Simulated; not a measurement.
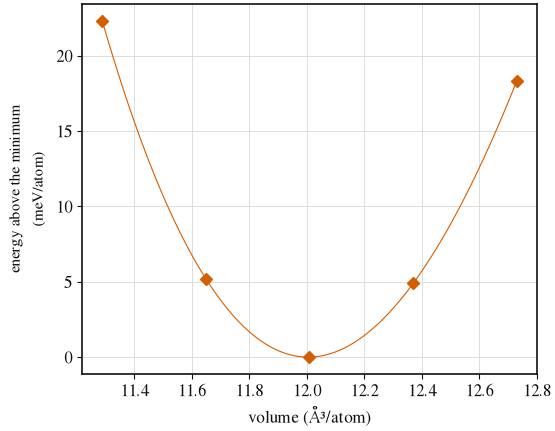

The plot gives the computed energy above the minimum against volume.

Calculation: third-order Birch-Murnaghan fit to density functional energies at scaled volumes of the given relaxed cell, shape and atoms relaxed at each volume; energies count from the fitted minimum; plane waves with PAW datasets, Γ-centred k mesh. Level: PBEsol, no spin polarisation.

### For which of these solids was it computed?
A. CaAs₂Pd₂, I4/mmm (No. 139)
B. HfPRu, P-62m (No. 189)
C. Ti₃C₂, P6_3/mmc (No. 194)
D. LiZn, Fd-3m (No. 227)

C, Ti₃C₂: energy above the minimum from 0.0 meV/atom to 22.3 meV/atom, V0 12 Å³/atom, B0 149 GPa. The others give: LiZn, energy above the minimum from 0.0 meV/atom to 8.3 meV/atom, V0 13.87 Å³/atom, B0 47.9 GPa; HfPRu, energy above the minimum from 0.0 meV/atom to 43.9 meV/atom, V0 14.65 Å³/atom, B0 238 GPa; CaAs₂Pd₂, energy above the minimum from 0.0 meV/atom to 23.2 meV/atom, V0 18.53 Å³/atom, B0 98.9 GPa.

Cost: 20 of the runs behind this (inputs of 4 to 10 atoms) took 4.3 s to 2.8 min of wall time each (median 83 s), on 1 to 2 threads of Arm Neoverse V1 or Arm Neoverse V2. The hosts were shared with other jobs. The program was a development build.
